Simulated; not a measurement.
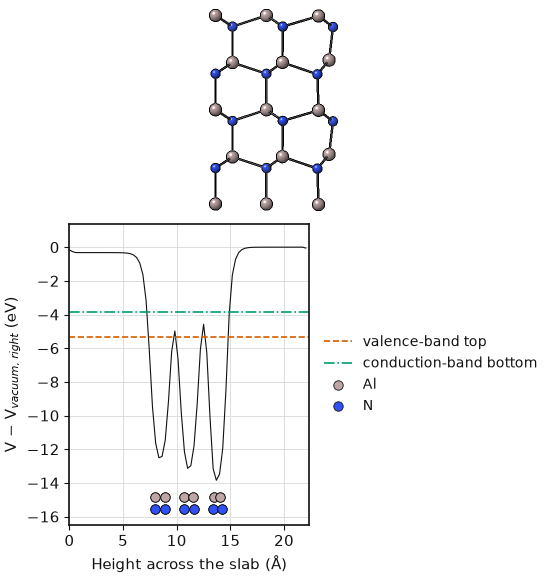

Plane-averaged electrostatic potential energy of an electron across the slab; circles at the bottom mark the heights of the atoms (positions after relaxation). The structure is drawn too. System: a (100) slab cut from AlN (P6_3mc), ended by AlN planes, 24 atoms in the cell. DFT PBE, scalar-relativistic, plane waves, PAW, no spin polarisation, 3×3×1 k mesh, 420 eV cutoff, Gaussian smearing of 0.05 eV.

From the vacuum level at the right face the ionisation potential is 5.31 eV and the electron affinity 3.84 eV; at the left face they are 4.99 and 3.52 eV. The slab's gap, their difference before rounding, is 1.47 eV. The vacuum levels differ by 0.32 eV, so the slab carries a dipole along its normal. Atoms held fixed in the relaxation can make the faces differ, or add to their difference. The outermost atoms are 6.3 Å apart, which leaves 16.1 Å of vacuum in a cell 22.3 Å high.

A run of the PBE relaxation behind this (24 atoms in its input) took 93 s of wall time on 2 threads of Arm Neoverse V1, with a peak memory of 0.91 GiB. The host was shared with other jobs. The program was a development build.
